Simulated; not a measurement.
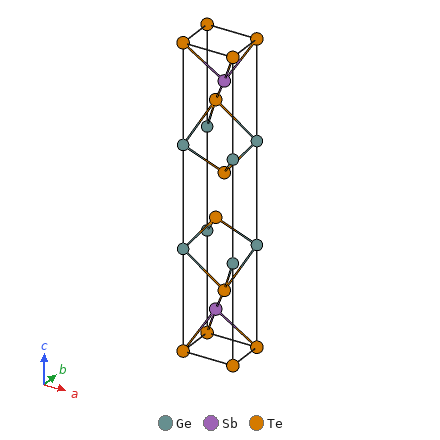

The system is Ge₂Sb₂Te₅ (P-3m1, No. 164; 9 atoms in the cell); the picture shows the reference structure. The energy is mapped over volume and the cell's shape. First axis: volume per atom. Second axis: c/a of the conventional cell. Nothing is relaxed (fractional coordinates fixed). The scan uses a 5 × 5 grid. Points are written as (first, second). All energies are given in meV/atom relative to the lowest grid point. Level of theory: DFT PBE, scalar-relativistic, plane waves, PAW. Settings: cutoff 420 eV, k-mesh 12×12×2 in the order of the run's cell vectors, gaussian smearing 0.03 eV, no spin polarisation.

Its coordinates:

```
CELL_PARAMETERS angstrom
4.26400 0.00000 0.00000
-2.13200 3.69273 0.00000
0.00000 0.00000 18.08655
ATOMIC_POSITIONS crystal
Ge 0.00000 0.00000 0.33147
Ge 0.00000 0.00000 0.66853
Sb 0.33333 0.66667 0.11216
Sb 0.66667 0.33333 0.88784
Te 0.00000 0.00000 0.00000
Te 0.33333 0.66667 0.79136
Te 0.66667 0.33333 0.20864
Te 0.33333 0.66667 0.40975
Te 0.66667 0.33333 0.59025
```

Range: volume per atom from 26.58 to 36.71 Å³; c/a of the conventional cell from 3.536 to 5.088.

> Predict the map.

The lowest grid point is at (31.64 Å³, 4.242). It is the only kind of minimum in the scanned range. The highest grid point, (26.58 Å³, 5.088), lies 213 meV/atom above the lowest. Round the minimum the two coordinates are weakly coupled (coupling −0.06 in units of the two stiffnesses).

| c/a of the conventional cell ↓, volume per atom → | 26.58 | 29.11 | 31.64 | 34.17 | 36.71 |
| --- | --- | --- | --- | --- | --- |
| 5.088 | 213 | 100 | 72 | 98 | 160 |
| 4.646 | 177 | 53 | 18 | 42 | 103 |
| 4.242 | 159 | 34 | 0 | 25 | 88 |
| 3.873 | 167 | 47 | 17 | 45 | 110 |
| 3.536 | 195 | 86 | 62 | 94 | 161 |

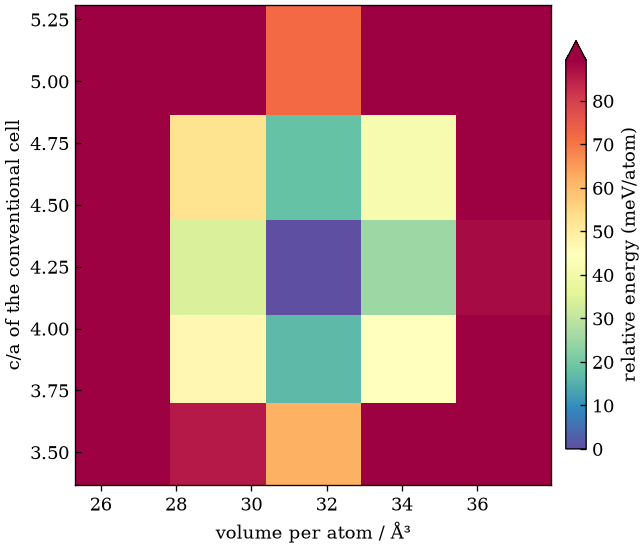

The picture shows one coloured cell a grid point, one colour for all values above the top of the scale.

Each point was launched as `dft run input.yaml --threads 2 --pin off --max-ram 4096MiB --backend cpu --events-out ev --progress --plain --runs-dir out`. The whole map (25 points run) took 20 min on 2 threads of Arm Neoverse N1, on a shared host.

PAW datasets: the set soft_1.
